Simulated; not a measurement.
Cell and atoms:

```
CELL_PARAMETERS angstrom
2.93846 0.00000 0.00000
-1.46923 2.54478 0.00000
0.00000 0.00000 24.30127
ATOMIC_POSITIONS crystal
Ti 0.66667 0.33333 0.30863
Ti 0.33333 0.66667 0.40431
Ti 0.66667 0.33333 0.50000
Ti 0.33333 0.66667 0.59569
Ti 0.66667 0.33333 0.69137
```

> Give a crystallographic description of this input.

The element is titanium. The cell holds five atoms. Ti takes three kinds of site: 2i with nine Ti at 2.88 to 2.94 Å; 2h with twelve Ti in an anticuboctahedral arrangement at 2.88 to 2.94 Å; 1f with twelve Ti in an anticuboctahedral arrangement at 2.88 to 2.94 Å. The contacts within bonding distance build Ti layers parallel to (001).

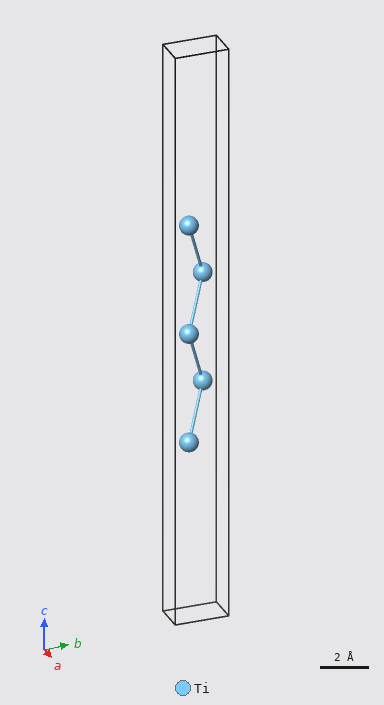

A ball-and-stick rendering, viewed slightly off an axis. The outline marks the simulation cell.

Starting structure: a structure based on an entry of the Crystallography Open Database, from which, or from its relaxed cell, a slab was cut. Earlier steps of the study, as a rule a relaxation of our own, may have changed the cell and positions, so they can lie some per cent off the listed ones. An electronic-structure calculation with the program was run on it.

At this level of theory the run's own cell isn't at rest (forces up to 0.7 eV/Å), so its distances can differ from those at equilibrium, the more so the softer the solid.

Timing: the PBE single point behind this (5 atoms in its input) took 11 s of wall time on one thread of Intel Xeon Platinum 8488C (Sapphire Rapids), with a peak memory of 0.47 GiB. The command was `dft run input.yaml --threads 1 --pin off --max-ram 2560MiB --backend cpu --events-out ev --progress --plain --runs-dir out`. The host was shared, and the program was a development build.
